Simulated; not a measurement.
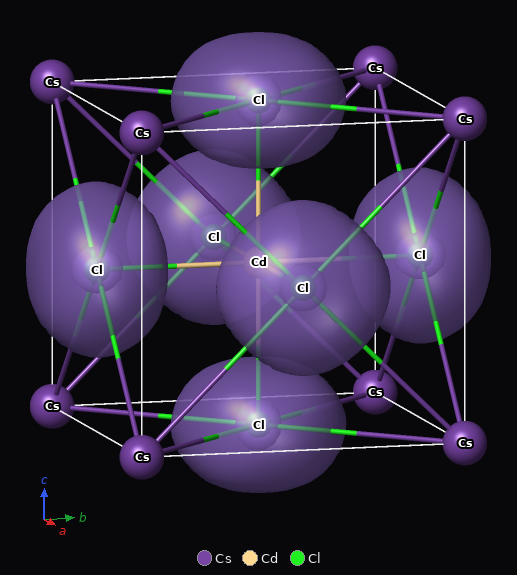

Figure. CsCdCl3. Isosurface of the electron localisation function at 0.65 (purple), seen slightly off an axis. Core shells and regions of very low density are left out. Sticks mark near contacts.

Space group P4/mmm; changed on purpose from its base cell (strain along c alone, the other axes held, atoms relaxed: -2.0 %).

Theory: DFT LDA, scalar-relativistic, plane waves, PAW.

Core electrons are frozen (PAW), and the valence fields are smoothed inside the atomic spheres.

Input file:

```
crystal:
  lattice:
    - [5.1121726469, 0.0, 0.0]
    - [0.0, 5.1121726469, 0.0]
    - [0.0, 0.0, 5.009929194]
  atoms:
    - { symbol: Cs, position: [0.0, 0.0, 0.0] }
    - { symbol: Cd, position: [0.5, 0.5, 0.5] }
    - { symbol: Cl, position: [0.0, 0.5, 0.5] }
    - { symbol: Cl, position: [0.5, 0.0, 0.5] }
    - { symbol: Cl, position: [0.5, 0.5, 0.0] }
basis:
  ecutwfc: 420
kpoints:
  mp_grid: { grid: [6, 6, 6] }
hamiltonian:
  xc: lda
scf:
  occupations: { method: gaussian, width: 0.02 }
output:
  forces: true
  stress: true
  eigenvalues: true
  write_density: true
  write_potential: true
  elf: true
  volumetric_format: npy
```

Command:

```sh
dft run input.yaml --threads 1 --pin off --max-ram 2560MiB --backend cpu --events-out ev --progress --plain --runs-dir out
```

Below, planes, directions and counts refer to the conventional cell (a = 5.11 Å, b = 5.11 Å, c = 5.01 Å, α = 90.00°, β = 90.00°, γ = 90.00°).

What do the ELF domains correspond to?

At this value the surface marks out three regions wrapped around Cl (the valence shell of each), counted in one cell of 5 atoms. Any copies at cell faces, edges or corners count once.

Values along some short contacts:
Cd–Cl (2.50 Å): the ELF peaks at about 0.85 in the valence shell of Cl, 0.8 Å from its nucleus, and drops to about 0.15 between the two atoms: no localised pair shows between them. Cs–Cl (3.58 Å): the ELF is about 0.05 at the midpoint (a closed-shell, largely ionic contact).

Metal or insulator at this level of theory?

It is gapped, with a Kohn–Sham gap of 1.6 eV at the computed k-points (the band edges may lie off the mesh, which would make the gap smaller).

Time and hardware: the LDA single point behind this (5 atoms in its input) took 9.6 s of wall time on one thread of Arm Neoverse V2, with a peak memory of 0.43 GiB. The host was shared, and the program was a development build.
